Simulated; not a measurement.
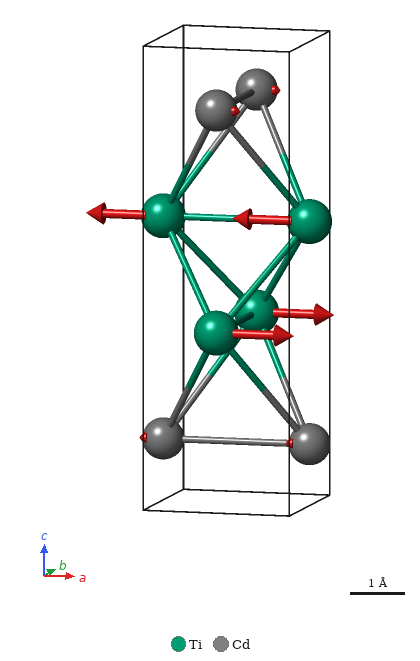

Phonons of a crystal of TiCd at 0.98 times its rest volume, space group P4/nmm (No. 129), at the zone centre. The optical levels lie at 71 (×2), 111 (×2), 135, 168, 180 (×2), 282 cm⁻¹. One mode is drawn. The red arrows give the relative displacements of the atoms. The picture is a ball-and-stick view of the cell of the calculation, seen slightly off an axis.

All numbers below come from DFT LDA, scalar-relativistic, plane waves, PAW. Settings: plane-wave cutoff 420 eV; k-point mesh 14 × 14 × 6; occupations fermi dirac; smearing width 0.15 eV; no spin polarisation.

The frequencies depend somewhat on the k-mesh and the smearing.

Which of these frequencies is the drawn mode's?

Answer. The level at 180 cm⁻¹. This is the E_g mode (doubly degenerate; one member of the set is drawn), optical level 5 of 6, counted from below, Raman-active by symmetry. All motion is along a; atoms of one kind move against one another, with no net shift of any sublattice; the kinetic energy is shared as Ti 96 %, Cd 4 %.

A run of the LDA phonon calculation behind this took 99 s on one thread of AMD EPYC 9R45 (Zen 5), with a peak memory of 2.1 GiB. Command: `dft run input.yaml --threads 1 --pin off --max-ram 3072MiB --backend cpu --events-out ev --progress --plain --runs-dir out`. The host was shared, so the time is rough. The program was a development build.
